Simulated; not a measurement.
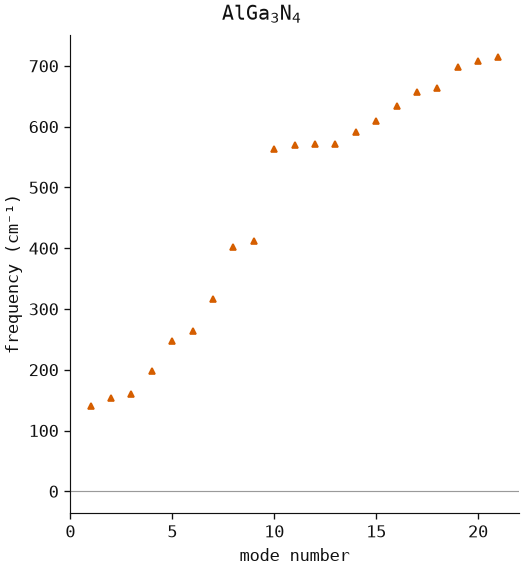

Method: harmonic phonon frequencies at the zone centre with atoms at rest in the given cell, without the long-range term of polar modes, the three translations left out, imaginary frequencies are negative; plane waves with PAW datasets, Γ-centred k mesh. Level: LDA, no spin polarisation.

wave cutoff 420 eV; k mesh 6×8×6; occupations fixed; pressure 0 GPa; phonon method linear response.

The given structure:
```
CELL_PARAMETERS angstrom
5.09748 0.00000 0.00013
0.00000 3.13594 0.00000
-0.00355 0.00000 5.42748
ATOMIC_POSITIONS crystal
Al 0.00061 0.50000 0.66737
Ga 0.49902 0.50000 0.33485
Ga 0.49900 0.00000 0.83160
Ga 0.99967 0.00000 0.16620
N 0.11983 0.50000 0.33978
N 0.11792 0.00000 0.82670
N 0.62057 0.00000 0.16624
N 0.63097 0.50000 0.66726
```

Zone-centre optical phonon frequencies (the three acoustic modes are left out) for AlGa₃N₄, space group Pm (No. 6).

No frequency is imaginary, so the structure is stable to these displacements (zone-boundary modes weren't tested here). The highest mode lies at 714.7 cm⁻¹ (without the field of polar modes).

Caveats: response not fully shown to be converged on the k mesh.

The LDA phonon run behind this took 6.4 min of wall time on 4 threads of virtual AMD Turin (Zen 5), with a peak memory of 2.4 GiB. The command was `dft run input.yaml --threads 4 --pin off --max-ram 12288MiB --backend cpu --events-out ev --progress --plain --runs-dir out`. The host was shared with other jobs. The program was a development build.
